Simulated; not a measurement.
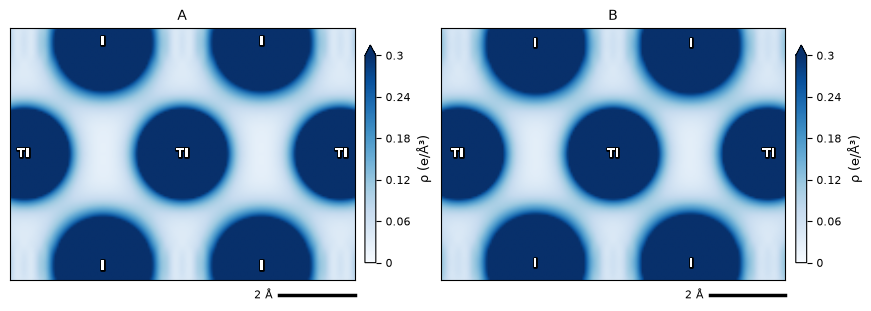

TlI. The valence pseudo-density of two cells that differ in size, on the (011̄) plane of each (indices in the axes of the calculation cell), at one length scale and on one colour scale: A has 36.9 Å³ an atom and B 34.7.

Method: DFT PBE+D3(BJ), scalar-relativistic, plane waves, PAW.

Core electrons are frozen (PAW), and the valence fields are smoothed inside the atomic spheres.

The larger cell:

```cif
data_structure
_symmetry_space_group_name_H-M 'P 1'
_symmetry_Int_Tables_number 1
_cell_length_a 4.1959
_cell_length_b 4.1959
_cell_length_c 4.1959
_cell_angle_alpha 90.000
_cell_angle_beta 90.000
_cell_angle_gamma 90.000
_cell_volume 73.87
loop_
_atom_site_label
_atom_site_type_symbol
_atom_site_fract_x
_atom_site_fract_y
_atom_site_fract_z
_atom_site_occupancy
Tl1 Tl 0.00000 0.00000 0.00000 1
I1 I 0.50000 0.50000 0.50000 1
```

The smaller cell: a = 4.110 Å, b = 4.110 Å, c = 4.110 Å, α = 90.00°, β = 90.00°, γ = 90.00°.

Question: What does the compression do to the bonding and the properties?

Answer: From the larger cell to the smaller, the shortest Tl–I contact goes from 3.63 to 3.56 Å, and the density at its midpoint from 0.09 to 0.11 e/Å³; the pressure goes from 0.0 to 1.4 GPa; the Kohn–Sham gap goes from 1.6 eV to 1.4 eV.

Of two timed runs behind this (PBE+D3(BJ) single point; inputs of 2 atoms), the shorter took 3.6 s of wall time and the longer 15 s, on one thread (processor not recorded). Launch command: `dft run input.yaml --threads 1 --pin off --max-ram 2560MiB --backend cpu --events-out ev --progress --plain --runs-dir out`. The program was a development build.
